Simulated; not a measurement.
**A point defect in TiO2: densities and their changes**

Supercell: a = 8.66 Å, b = 8.66 Å, c = 8.66 Å, α = 117.15°, β = 101.20°, γ = 110.45°.

The calculation used an electronic-structure code, DFT PBE, scalar-relativistic, plane waves, PAW.

Core electrons are frozen (PAW), so the maps are meaningful between the atoms, not at the nuclei.

### 1. The defect

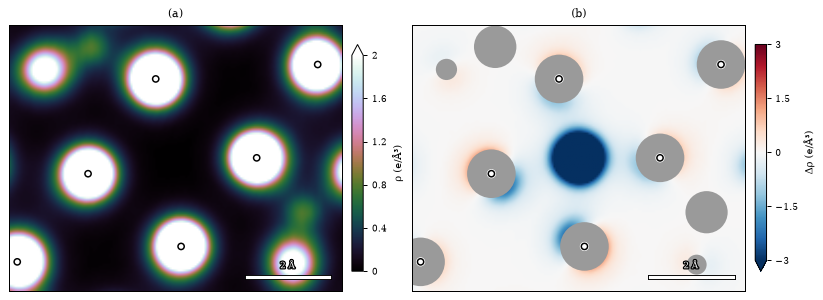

A point defect in TiO2, in a 48-site supercell (relaxed): (a) valence pseudo-density and (b) its difference from the perfect crystal, on a plane through the defect site (centre) and two of its neighbours; periodic copies of the defect may show near the edges. Circles mark nuclei; grey discs cover the cores in (b).

Host space group Pbcn; k mesh 2×2×2, Gaussian smearing of 0.05 eV; spin-polarised. Periodic copies of the defect are only 8.7 Å apart, so its states may overlap. The defect started at one place with small seeded moments; other sites and spin states weren't tried.

**Which defect is it: a titanium vacancy, interstitial H or interstitial Li?**

A titanium vacancy: the site holds no atom, and the density that its bonds or shells gave is missing. Counted by group (filled d shells left out), the cell holds 4 valence electrons fewer than the perfect one.

### 2. Spin

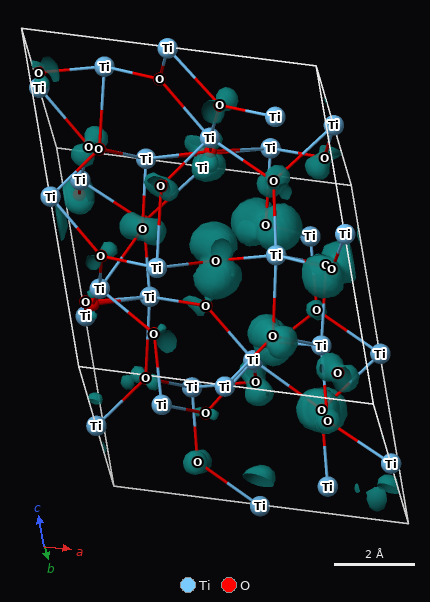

A titanium vacancy in TiO2 (48-site supercell, relaxed). Spin density (up less down): teal surfaces at +0.08, none at −0.08 e/Å³, in the supercell (defect at the centre) seen at an oblique angle.

**How large is the moment, and where does it sit?**

The supercell carries 3.9 μB, not a whole number, so levels are partly filled under the smearing.
The unpaired spin is partly localised: about 15 % of it stands above the even share that like atoms far from the site hold, and about 40 % lies on the six atoms within 2.2 Å of the site, out of 47. The largest shares are on two O atoms 2.0 Å from the site (30 % together) and two O atoms 4.6 Å from the site (20 % together).
Shares are sums over atomic cells sized by the Bader volumes.
The cell has no gap at its Fermi level, so the moment rests on partly filled levels; PBE's spreading of carriers and the small cell can cause this, and an isolated defect may keep a whole moment.
Semilocal functionals spread out holes in oxides and halides, where they can trap themselves on one or two anions.

### 3. Changing the charge

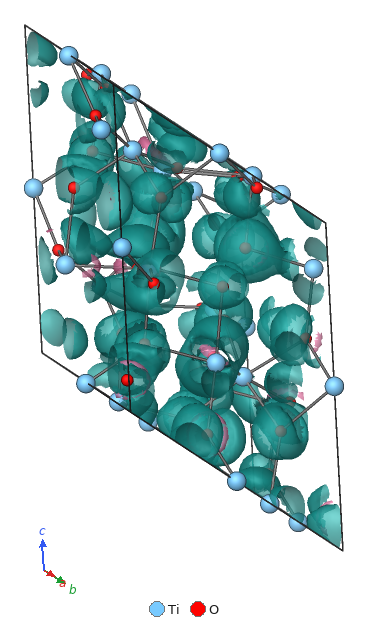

A titanium vacancy in TiO2 (48-site supercell, charge −1 at the neutral defect's positions). Change of density from the neutral defect, for each electron added, positive where density is gained: teal surfaces at +0.003 and pink ones at −0.003 1/Å³, in the supercell (defect at the centre) seen slightly off an axis (the regions close to the nuclei are left out). Cores are masked to 1.0 Å (Ti) and 0.6 Å (O).

Host space group Pbcn; k mesh 2×2×2, Gaussian smearing of 0.05 eV; spin-polarised; the charge is compensated by a uniform background, with no correction for the cell's size. Periodic copies of the defect are only 8.7 Å apart, so its states may overlap. The defect started at one place with small seeded moments; other sites and spin states weren't tried.

**Where does the charge come from or go?**

The map is the change of the whole density, so it holds the host's screening as well as the carrier: under 10 % of it stands above the even share that like atoms far from the site hold, and about 20 % lies on the six atoms within 2.2 Å of the site, out of 47. Shares are sums over atomic cells sized by the Bader volumes. The moment goes from 3.9 to 3.0 μB; a value that isn't whole means levels partly filled under the smearing. The moment changes by about one μB, so the electron added is of one spin; this alone doesn't say whether it belongs to the defect or to a host band. The neutral cell has no gap at its Fermi level: its highest electrons sit in a partly filled band, so moments needn't be whole; PBE's narrow gaps, its spreading of carriers and the small cell can add to this.

Timing: 4 timed runs behind this (inputs of 47 to 48 atoms) took 6.4 s to 4.9 min of wall time each, on 4 threads of Intel Xeon 6975P-C (Granite Rapids). Launch command: `dft run input.yaml --threads 4 --pin off --max-ram 10240MiB --backend cpu --events-out ev --progress --plain --runs-dir out`. The machines were shared, so the times are rough. The program was a development build.
